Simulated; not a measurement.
Run report: TaN, geometry relaxation (part 4 of 4)

Continued. System: TaN (slab, 42 atoms in the cell). Method: DFT PBEsol, scalar-relativistic, plane waves, PAW, no spin polarisation; cutoff 420 eV, 3×8×1 k-mesh, Gaussian smearing of 0.1 eV. The structure derives from an entry of the Crystallography Open Database. The input holds or restrains some coordinates. It belongs to a series of runs on one base structure; here: stripe over 1.5 of 3 cells, two steps.

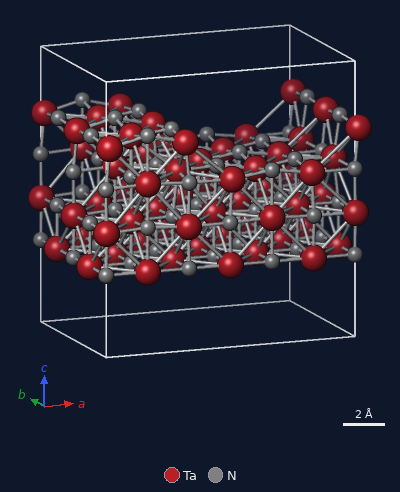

Fig. 1: The geometry at step 8 of the log (ball-and-stick view of the 1 × 2 repeat of the cell, with the vacuum cut short, seen slightly off an axis).

Trajectory as extended XYZ, continued:
```
42
Lattice="13.1271 0.0000 0.0000 0.0000 4.3757 0.0000 0.0000 0.0000 18.5635" Properties=species:S:1:pos:R:3:forces:R:3 step=5 energy=-213915.27765
Ta    2.1878    0.0000    1.5000    0.0000   0.0000   2.1445
N     0.0000    0.0000    1.5000   -0.1480   0.0000  -2.0443
Ta    2.1878    2.1878    3.6452    0.0000   0.0000  -0.2071
N    -0.0060    2.1878    3.6466    0.0234   0.0000   0.1415
Ta   -0.0013    0.0000    3.6088    0.1452   0.0000  -0.0362
N     2.1878    0.0000    3.6969    0.0000   0.0000   0.1440
Ta    0.0000    2.1878    1.5000   -0.0751   0.0000   1.7614
N     2.1878    2.1878    1.5000    0.0000   0.0000  -1.7781
Ta    6.5635    0.0000    1.5000   -0.0655   0.0000   1.1551
N     4.3757    0.0000    1.5000    0.1480   0.0000  -2.0443
Ta    6.5530    2.1878    3.7064   -0.0143   0.0000  -0.0028
N     4.3816    2.1878    3.6466   -0.0234   0.0000   0.1415
Ta    4.3770    0.0000    3.6088   -0.1452   0.0000  -0.0362
N     6.5561    0.0000    3.6246    0.0023   0.0000   0.0634
Ta    4.3757    2.1878    1.5000    0.0751   0.0000   1.7614
N     6.5635    2.1878    1.5000   -0.0091   0.0000  -1.2480
Ta   10.9392    0.0000    1.5000    0.0655   0.0000   1.1551
N     8.7514    0.0000    1.5000    0.0000   0.0000  -1.0175
Ta   10.9498    2.1878    3.7064    0.0143   0.0000  -0.0028
N     8.7514    2.1878    3.6186    0.0000   0.0000  -0.0209
Ta    8.7514    0.0000    3.7241    0.0000   0.0000  -0.0490
N    10.9467    0.0000    3.6246   -0.0023   0.0000   0.0634
Ta    8.7514    2.1878    1.5000    0.0000   0.0000   1.1393
N    10.9392    2.1878    1.5000    0.0091   0.0000  -1.2480
Ta    2.1878    0.0000    5.9122    0.0000   0.0000  -0.0674
N    -0.0135    0.0000    5.8242    0.0192   0.0000  -0.0685
Ta   -0.2304    2.1878    5.9419   -0.1884   0.0000  -0.1038
N     2.1878    2.1878    5.8439    0.0000   0.0000  -0.0651
Ta    6.6526    0.0000    5.8091   -0.0025   0.0000   0.0088
N     4.3891    0.0000    5.8242   -0.0192   0.0000  -0.0685
Ta    4.6061    2.1878    5.9419    0.1884   0.0000  -0.1038
N     6.6800    2.1878    6.0284   -0.0211   0.0000   0.0212
Ta   10.8502    0.0000    5.8091    0.0025   0.0000   0.0088
N     8.7514    0.0000    6.1137    0.0000   0.0000  -0.0111
Ta    8.7514    2.1878    5.7219    0.0000   0.0000   0.1423
N    10.8228    2.1878    6.0284    0.0211   0.0000   0.0212
Ta    2.1878    2.1878    7.8706    0.0000   0.0000   0.2034
N     0.0510    2.1878    8.0695    0.0623   0.0000   0.0043
Ta    0.1837    0.0000    7.8663   -0.0073   0.0000   0.0409
N     2.1878    0.0000    8.3233    0.0000   0.0000   0.0544
N     4.3247    2.1878    8.0695   -0.0623   0.0000   0.0043
Ta    4.1920    0.0000    7.8663    0.0073   0.0000   0.0409
42
Lattice="13.1271 0.0000 0.0000 0.0000 4.3757 0.0000 0.0000 0.0000 18.5635" Properties=species:S:1:pos:R:3:forces:R:3 step=6 energy=-213915.29284
Ta    2.1878    0.0000    1.5000    0.0000   0.0000   2.1471
N     0.0000    0.0000    1.5000   -0.1713   0.0000  -2.0580
Ta    2.1878    2.1878    3.6360    0.0000   0.0000  -0.1472
N    -0.0037    2.1878    3.6565    0.0219   0.0000   0.1145
Ta    0.0083    0.0000    3.6075    0.0916   0.0000  -0.0243
N     2.1878    0.0000    3.7064    0.0000   0.0000   0.1183
Ta    0.0000    2.1878    1.5000   -0.0912   0.0000   1.8418
N     2.1878    2.1878    1.5000    0.0000   0.0000  -1.8623
Ta    6.5635    0.0000    1.5000   -0.0248   0.0000   1.2010
N     4.3757    0.0000    1.5000    0.1713   0.0000  -2.0580
Ta    6.5523    2.1878    3.7086    0.0106   0.0000  -0.0170
N     4.3794    2.1878    3.6565   -0.0219   0.0000   0.1145
Ta    4.3674    0.0000    3.6075   -0.0916   0.0000  -0.0243
N     6.5515    0.0000    3.6287   -0.0107   0.0000   0.0326
Ta    4.3757    2.1878    1.5000    0.0912   0.0000   1.8418
N     6.5635    2.1878    1.5000   -0.0100   0.0000  -1.2289
Ta   10.9392    0.0000    1.5000    0.0248   0.0000   1.2010
N     8.7514    0.0000    1.5000    0.0000   0.0000  -1.0436
Ta   10.9504    2.1878    3.7086   -0.0106   0.0000  -0.0170
N     8.7514    2.1878    3.6215    0.0000   0.0000   0.0004
Ta    8.7514    0.0000    3.7212    0.0000   0.0000  -0.0363
N    10.9512    0.0000    3.6287    0.0107   0.0000   0.0326
Ta    8.7514    2.1878    1.5000    0.0000   0.0000   1.1484
N    10.9392    2.1878    1.5000    0.0100   0.0000  -1.2289
Ta    2.1878    0.0000    5.9184    0.0000   0.0000  -0.0404
N    -0.0126    0.0000    5.8204    0.0238   0.0000  -0.0197
Ta   -0.2453    2.1878    5.9392   -0.0511   0.0000  -0.0336
N     2.1878    2.1878    5.8459    0.0000   0.0000  -0.0333
Ta    6.6527    0.0000    5.8114    0.0071   0.0000  -0.0095
N     4.3883    0.0000    5.8204   -0.0238   0.0000  -0.0197
Ta    4.6210    2.1878    5.9392    0.0511   0.0000  -0.0336
N     6.6847    2.1878    6.0370    0.0133   0.0000  -0.0017
Ta   10.8501    0.0000    5.8114   -0.0071   0.0000  -0.0095
N     8.7514    0.0000    6.1169    0.0000   0.0000  -0.0235
Ta    8.7514    2.1878    5.7308    0.0000   0.0000   0.0268
N    10.8180    2.1878    6.0370   -0.0133   0.0000  -0.0017
Ta    2.1878    2.1878    7.8804    0.0000   0.0000   0.0718
N     0.0556    2.1878    8.0671    0.0388   0.0000  -0.0026
Ta    0.1872    0.0000    7.8654   -0.0431   0.0000   0.0366
N     2.1878    0.0000    8.3386    0.0000   0.0000   0.0113
N     4.3201    2.1878    8.0671   -0.0388   0.0000  -0.0026
Ta    4.1885    0.0000    7.8654    0.0431   0.0000   0.0366
42
Lattice="13.1271 0.0000 0.0000 0.0000 4.3757 0.0000 0.0000 0.0000 18.5635" Properties=species:S:1:pos:R:3:forces:R:3 step=7 energy=-213915.30162
Ta    2.1878    0.0000    1.5000    0.0000   0.0000   2.1441
N     0.0000    0.0000    1.5000   -0.2067   0.0000  -2.0459
Ta    2.1878    2.1878    3.6185    0.0000   0.0000   0.0092
N     0.0014    2.1878    3.6768    0.0002   0.0000   0.0421
Ta    0.0252    0.0000    3.6073    0.0063   0.0000  -0.0335
N     2.1878    0.0000    3.7260    0.0000   0.0000   0.0092
Ta    0.0000    2.1878    1.5000   -0.1177   0.0000   1.9627
N     2.1878    2.1878    1.5000    0.0000   0.0000  -2.0120
Ta    6.5635    0.0000    1.5000    0.0211   0.0000   1.2624
N     4.3757    0.0000    1.5000    0.2067   0.0000  -2.0459
Ta    6.5517    2.1878    3.7075   -0.0145   0.0000  -0.0178
N     4.3743    2.1878    3.6768   -0.0002   0.0000   0.0421
Ta    4.3505    0.0000    3.6073   -0.0063   0.0000  -0.0335
N     6.5424    0.0000    3.6322   -0.0068   0.0000  -0.0119
Ta    4.3757    2.1878    1.5000    0.1177   0.0000   1.9627
N     6.5635    2.1878    1.5000   -0.0118   0.0000  -1.2387
Ta   10.9392    0.0000    1.5000   -0.0211   0.0000   1.2624
N     8.7514    0.0000    1.5000    0.0000   0.0000  -1.1324
Ta   10.9511    2.1878    3.7075    0.0145   0.0000  -0.0178
N     8.7514    2.1878    3.6204    0.0000   0.0000  -0.0004
Ta    8.7514    0.0000    3.7106    0.0000   0.0000  -0.0074
N    10.9604    0.0000    3.6322    0.0068   0.0000  -0.0119
Ta    8.7514    2.1878    1.5000    0.0000   0.0000   1.1413
N    10.9392    2.1878    1.5000    0.0118   0.0000  -1.2387
Ta    2.1878    0.0000    5.9276    0.0000   0.0000   0.0518
N    -0.0091    0.0000    5.8201   -0.0124   0.0000   0.0317
Ta   -0.2606    2.1878    5.9419    0.0370   0.0000   0.0242
N     2.1878    2.1878    5.8440    0.0000   0.0000   0.0389
Ta    6.6524    0.0000    5.8092   -0.0104   0.0000  -0.0096
N     4.3848    0.0000    5.8201    0.0124   0.0000   0.0317
Ta    4.6363    2.1878    5.9419   -0.0370   0.0000   0.0242
N     6.6919    2.1878    6.0408    0.0095   0.0000  -0.0108
Ta   10.8504    0.0000    5.8092    0.0104   0.0000  -0.0096
N     8.7514    0.0000    6.1073    0.0000   0.0000  -0.0027
Ta    8.7514    2.1878    5.7310    0.0000   0.0000  -0.0347
N    10.8108    2.1878    6.0408   -0.0095   0.0000  -0.0108
Ta    2.1878    2.1878    7.8886    0.0000   0.0000  -0.0114
N     0.0634    2.1878    8.0693   -0.0340   0.0000   0.0092
Ta    0.1855    0.0000    7.8700    0.0370   0.0000  -0.0515
N     2.1878    0.0000    8.3526    0.0000   0.0000  -0.0181
N     4.3123    2.1878    8.0693    0.0340   0.0000   0.0092
Ta    4.1902    0.0000    7.8700   -0.0370   0.0000  -0.0515
42
Lattice="13.1271 0.0000 0.0000 0.0000 4.3757 0.0000 0.0000 0.0000 18.5635" Properties=species:S:1:pos:R:3:forces:R:3 step=8 energy=-213915.30255
Ta    2.1878    0.0000    1.5000    0.0000   0.0000   2.1565
N     0.0000    0.0000    1.5000   -0.2130   0.0000  -2.0514
Ta    2.1878    2.1878    3.6194    0.0000   0.0000  -0.0027
N     0.0035    2.1878    3.6847   -0.0036   0.0000   0.0042
Ta    0.0293    0.0000    3.6057    0.0016   0.0000  -0.0149
N     2.1878    0.0000    3.7330    0.0000   0.0000  -0.0082
Ta    0.0000    2.1878    1.5000   -0.1195   0.0000   1.9959
N     2.1878    2.1878    1.5000    0.0000   0.0000  -1.9890
Ta    6.5635    0.0000    1.5000    0.0240   0.0000   1.2604
N     4.3757    0.0000    1.5000    0.2130   0.0000  -2.0514
Ta    6.5493    2.1878    3.7050   -0.0130   0.0000  -0.0042
N     4.3722    2.1878    3.6847    0.0036   0.0000   0.0042
Ta    4.3464    0.0000    3.6057   -0.0016   0.0000  -0.0149
N     6.5396    0.0000    3.6307    0.0058   0.0000  -0.0059
Ta    4.3757    2.1878    1.5000    0.1195   0.0000   1.9959
N     6.5635    2.1878    1.5000   -0.0154   0.0000  -1.2590
Ta   10.9392    0.0000    1.5000   -0.0240   0.0000   1.2604
N     8.7514    0.0000    1.5000    0.0000   0.0000  -1.1642
Ta   10.9534    2.1878    3.7050    0.0130   0.0000  -0.0042
N     8.7514    2.1878    3.6179    0.0000   0.0000  -0.0038
Ta    8.7514    0.0000    3.7070    0.0000   0.0000   0.0008
N    10.9632    0.0000    3.6307   -0.0058   0.0000  -0.0059
Ta    8.7514    2.1878    1.5000    0.0000   0.0000   1.1358
N    10.9392    2.1878    1.5000    0.0154   0.0000  -1.2590
Ta    2.1878    0.0000    5.9344    0.0000   0.0000  -0.0053
N    -0.0089    0.0000    5.8204    0.0044   0.0000   0.0075
Ta   -0.2611    2.1878    5.9462    0.0144   0.0000   0.0224
N     2.1878    2.1878    5.8521    0.0000   0.0000  -0.0003
Ta    6.6515    0.0000    5.8060   -0.0003   0.0000  -0.0060
N     4.3846    0.0000    5.8204   -0.0044   0.0000   0.0075
Ta    4.6368    2.1878    5.9462   -0.0144   0.0000   0.0224
N     6.6927    2.1878    6.0375   -0.0005   0.0000  -0.0033
Ta   10.8513    0.0000    5.8060    0.0003   0.0000  -0.0060
N     8.7514    0.0000    6.1021    0.0000   0.0000   0.0038
Ta    8.7514    2.1878    5.7267    0.0000   0.0000  -0.0212
N    10.8101    2.1878    6.0375    0.0005   0.0000  -0.0033
Ta    2.1878    2.1878    7.8979    0.0000   0.0000  -0.0542
N     0.0610    2.1878    8.0745    0.0181   0.0000  -0.0279
Ta    0.1881    0.0000    7.8684   -0.0523   0.0000   0.0586
N     2.1878    0.0000    8.3557    0.0000   0.0000  -0.0009
N     4.3147    2.1878    8.0745   -0.0181   0.0000  -0.0279
Ta    4.1876    0.0000    7.8684    0.0523   0.0000   0.0586
42
Lattice="13.1271 0.0000 0.0000 0.0000 4.3757 0.0000 0.0000 0.0000 18.5635" Properties=species:S:1:pos:R:3:forces:R:3 step=9 energy=-213915.30307
Ta    2.1878    0.0000    1.5000    0.0000   0.0000   2.1550
N     0.0000    0.0000    1.5000   -0.2115   0.0000  -2.0553
Ta    2.1878    2.1878    3.6193    0.0000   0.0000  -0.0118
N     0.0060    2.1878    3.6884   -0.0138   0.0000  -0.0005
Ta    0.0290    0.0000    3.6047   -0.0054   0.0000   0.0049
N     2.1878    0.0000    3.7330    0.0000   0.0000  -0.0001
Ta    0.0000    2.1878    1.5000   -0.1208   0.0000   2.0014
N     2.1878    2.1878    1.5000    0.0000   0.0000  -1.9843
Ta    6.5635    0.0000    1.5000    0.0159   0.0000   1.2557
N     4.3757    0.0000    1.5000    0.2115   0.0000  -2.0553
Ta    6.5452    2.1878    3.7037    0.0127   0.0000   0.0034
N     4.3697    2.1878    3.6884    0.0138   0.0000  -0.0005
Ta    4.3467    0.0000    3.6047    0.0054   0.0000   0.0049
N     6.5410    0.0000    3.6293   -0.0109   0.0000   0.0000
Ta    4.3757    2.1878    1.5000    0.1208   0.0000   2.0014
N     6.5635    2.1878    1.5000   -0.0124   0.0000  -1.2702
Ta   10.9392    0.0000    1.5000   -0.0159   0.0000   1.2557
N     8.7514    0.0000    1.5000    0.0000   0.0000  -1.1704
Ta   10.9576    2.1878    3.7037   -0.0127   0.0000   0.0034
N     8.7514    2.1878    3.6150    0.0000   0.0000  -0.0022
Ta    8.7514    0.0000    3.7064    0.0000   0.0000   0.0020
N    10.9618    0.0000    3.6293    0.0109   0.0000   0.0000
Ta    8.7514    2.1878    1.5000    0.0000   0.0000   1.1330
N    10.9392    2.1878    1.5000    0.0124   0.0000  -1.2702
Ta    2.1878    0.0000    5.9360    0.0000   0.0000  -0.0147
N    -0.0085    0.0000    5.8234   -0.0023   0.0000   0.0029
Ta   -0.2607    2.1878    5.9509   -0.0069   0.0000  -0.0112
N     2.1878    2.1878    5.8515    0.0000   0.0000   0.0003
Ta    6.6506    0.0000    5.8047    0.0025   0.0000   0.0014
N     4.3842    0.0000    5.8234    0.0023   0.0000   0.0029
Ta    4.6364    2.1878    5.9509    0.0069   0.0000  -0.0112
N     6.6927    2.1878    6.0355   -0.0033   0.0000  -0.0001
Ta   10.8522    0.0000    5.8047   -0.0025   0.0000   0.0014
N     8.7514    0.0000    6.0997    0.0000   0.0000   0.0011
Ta    8.7514    2.1878    5.7226    0.0000   0.0000   0.0005
N    10.8101    2.1878    6.0355    0.0033   0.0000  -0.0001
Ta    2.1878    2.1878    7.8952    0.0000   0.0000   0.0123
N     0.0620    2.1878    8.0752   -0.0030   0.0000   0.0176
Ta    0.1858    0.0000    7.8733    0.0048   0.0000  -0.0110
N     2.1878    0.0000    8.3557    0.0000   0.0000   0.0014
N     4.3137    2.1878    8.0752    0.0030   0.0000   0.0176
Ta    4.1899    0.0000    7.8733   -0.0048   0.0000  -0.0110
42
Lattice="13.1271 0.0000 0.0000 0.0000 4.3757 0.0000 0.0000 0.0000 18.5635" Properties=species:S:1:pos:R:3:forces:R:3 step=10 energy=-213915.30307
Ta    2.1878    0.0000    1.5000    0.0000   0.0000   2.1550
N     0.0000    0.0000    1.5000   -0.2115   0.0000  -2.0553
Ta    2.1878    2.1878    3.6193    0.0000   0.0000  -0.0118
N     0.0060    2.1878    3.6884   -0.0138   0.0000  -0.0005
Ta    0.0290    0.0000    3.6047   -0.0054   0.0000   0.0049
N     2.1878    0.0000    3.7330    0.0000   0.0000  -0.0001
Ta    0.0000    2.1878    1.5000   -0.1208   0.0000   2.0014
N     2.1878    2.1878    1.5000    0.0000   0.0000  -1.9843
Ta    6.5635    0.0000    1.5000    0.0159   0.0000   1.2556
N     4.3757    0.0000    1.5000    0.2115   0.0000  -2.0553
Ta    6.5452    2.1878    3.7037    0.0127   0.0000   0.0034
N     4.3697    2.1878    3.6884    0.0138   0.0000  -0.0005
Ta    4.3467    0.0000    3.6047    0.0054   0.0000   0.0049
N     6.5410    0.0000    3.6293   -0.0109   0.0000   0.0000
Ta    4.3757    2.1878    1.5000    0.1208   0.0000   2.0014
N     6.5635    2.1878    1.5000   -0.0124   0.0000  -1.2702
Ta   10.9392    0.0000    1.5000   -0.0159   0.0000   1.2556
N     8.7514    0.0000    1.5000    0.0000   0.0000  -1.1704
Ta   10.9576    2.1878    3.7037   -0.0127   0.0000   0.0034
N     8.7514    2.1878    3.6150    0.0000   0.0000  -0.0022
Ta    8.7514    0.0000    3.7064    0.0000   0.0000   0.0019
N    10.9618    0.0000    3.6293    0.0109   0.0000   0.0000
Ta    8.7514    2.1878    1.5000    0.0000   0.0000   1.1329
N    10.9392    2.1878    1.5000    0.0124   0.0000  -1.2702
Ta    2.1878    0.0000    5.9360    0.0000   0.0000  -0.0147
N    -0.0085    0.0000    5.8234   -0.0023   0.0000   0.0029
Ta   -0.2607    2.1878    5.9509   -0.0069   0.0000  -0.0112
N     2.1878    2.1878    5.8515    0.0000   0.0000   0.0003
Ta    6.6506    0.0000    5.8047    0.0025   0.0000   0.0014
N     4.3842    0.0000    5.8234    0.0023   0.0000   0.0029
Ta    4.6364    2.1878    5.9509    0.0069   0.0000  -0.0112
N     6.6927    2.1878    6.0355   -0.0033   0.0000  -0.0001
Ta   10.8522    0.0000    5.8047   -0.0025   0.0000   0.0014
N     8.7514    0.0000    6.0997    0.0000   0.0000   0.0011
Ta    8.7514    2.1878    5.7226    0.0000   0.0000   0.0005
N    10.8101    2.1878    6.0355    0.0033   0.0000  -0.0001
Ta    2.1878    2.1878    7.8952    0.0000   0.0000   0.0123
N     0.0620    2.1878    8.0752   -0.0030   0.0000   0.0176
Ta    0.1858    0.0000    7.8733    0.0049   0.0000  -0.0110
N     2.1878    0.0000    8.3557    0.0000   0.0000   0.0014
N     4.3137    2.1878    8.0752    0.0030   0.0000   0.0176
Ta    4.1899    0.0000    7.8733   -0.0049   0.0000  -0.0110
```

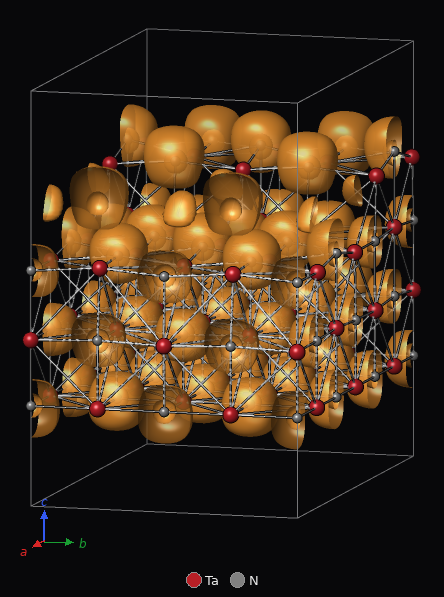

Fig. 2: Isosurface of the electron localisation function at 0.6 (orange), seen slightly off an axis. Core shells and regions of very low density are left out. Sticks mark near contacts. Profiles from the grid: Ta–N (2.04 Å): the ELF is about 0.30 at the midpoint (no shared pair; the contact is polar). Ta–Ta (2.79 Å): the ELF is about 0.40 at the midpoint; no shared electron pair. In a PAW calculation such maps are meaningful between the atoms, not at the nuclei.

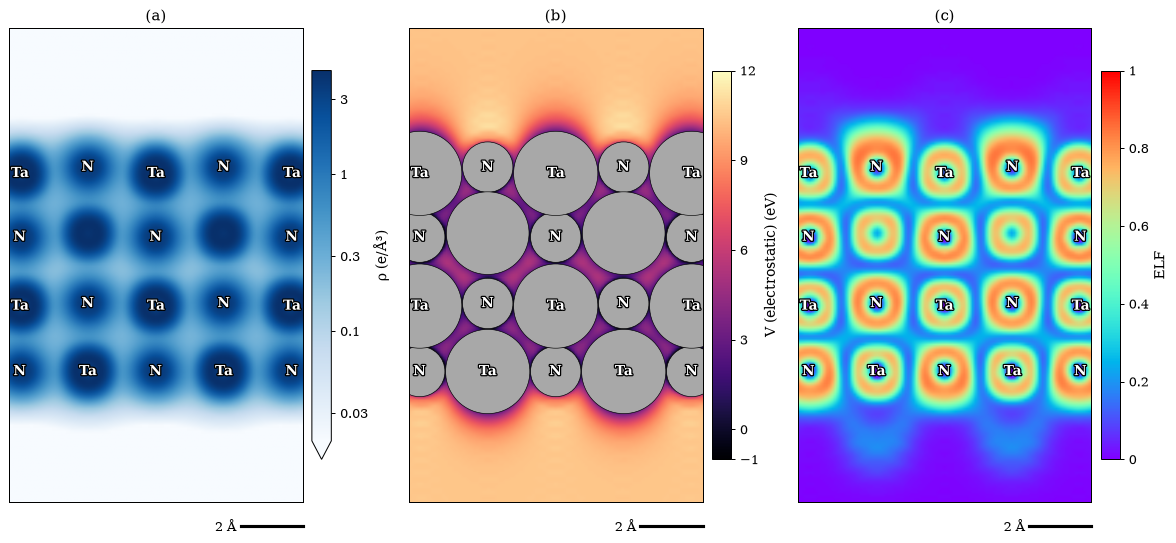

Fig. 3: (a) valence pseudo-density; (b) electrostatic potential (local pseudopotential plus Hartree) felt by an electron; (c) ELF on the (100) plane of the calculation cell, a cut from vacuum to vacuum. Grey discs, where drawn, cover atomic cores. Ta–N (2.06 Å): the density is about 0.8 e/Å³ at the midpoint; the ELF is about 0.25 at the midpoint; no shared pair; the contact is polar. Ta–N (2.10 Å): ρ at the midpoint is about 0.71 e/Å³; the ELF is about 0.20 at the midpoint; a polar contact without a shared pair, in a metal. Ta–N (2.19 Å): the density is about 0.56 e/Å³ at the midpoint; the ELF is about 0.20 at the midpoint (a polar contact without a shared pair, in a metal). Ta–N (2.22 Å): ρ at the midpoint is about 0.52 e/Å³; the ELF is about 0.15 at the midpoint (a polar contact without a shared pair, in a metal). The density dies away to nearly zero in the vacuum. The strong features right at Ta lie inside the PAW spheres (semicore, d or f shells) and say nothing about bonding.

Summary:

```json
{"quantity": "outcome", "value": "converged under the restraints of the input"}
{"quantity": "electrons treated", "value": "378"}
{"quantity": "free energy", "value": "−213915.3031 eV"}
{"quantity": "Fermi energy", "value": "6.778 eV"}
{"quantity": "gap on the k-point mesh", "value": "none (metallic)"}
{"quantity": "final volume", "value": "1066.29 Å³"}
{"quantity": "largest force (length of the vector) at the end, held atoms and coordinates included", "value": "2.155 eV/Å"}
{"quantity": "wall time", "value": "7.8 min (CPU time 31 min)"}
{"quantity": "peak memory", "value": "5.2 GiB"}
```

Remarks:

The program warns: the density in the vacuum is higher than it should be, so vacuum levels may be off; the exchange-correlation potential is rough where the density is thin. Spin–orbit coupling is left out, which matters for Ta.
